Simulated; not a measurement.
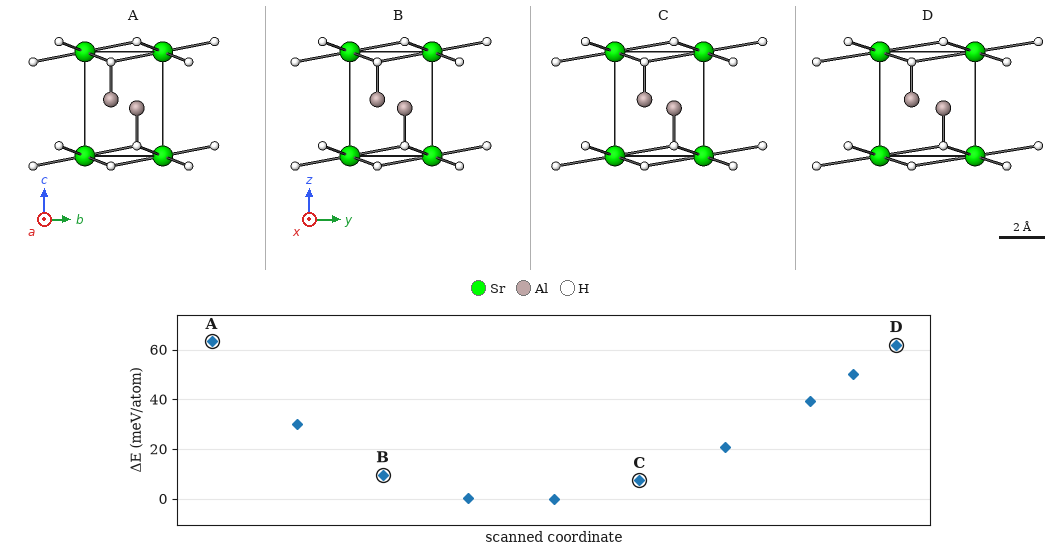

Frames of a one-coordinate scan of crystalline SrAl2H2 (P-3m1). x, y and z are the Cartesian axes of the input. The picture is a ball-and-stick view of the cell of the calculation, seen along the a axis.

Method: DFT PBEsol, scalar-relativistic, plane waves, PAW. Set-up: plane-wave cutoff 420 eV; k-point mesh 12 × 12 × 10; occupations gaussian; smearing width 0.15 eV; no spin polarisation. Energies (free energies at the smearing named) are counted from the cell as listed in its source, which wasn't relaxed.

What is being scanned?

Answer. The cell is strained along y alone, with the atoms kept at their fractional coordinates. In the frames the strain is −0.10 (A), −0.05 (B), 0.025 (C), 0.10 (D). The lowest computed point lies at the strain 0.00 (0.0 meV/atom). The unrelaxed reference is under a pressure of −1.3 GPa, which tilts the curve. The distortion takes the space group from P-3m1 to C2/m. At the strain −0.10 the cell of the drawing goes b 4.525 → 4.190 Å, γ 120.0° → 122.7°.

Run times: 10 of the runs behind this (PBEsol single point; inputs of 5 atoms) needed 16 to 27 s of wall time each (median 24 s), on one thread of Arm Neoverse V1 or Arm Neoverse V2. The hosts were shared, and the program was a development build.
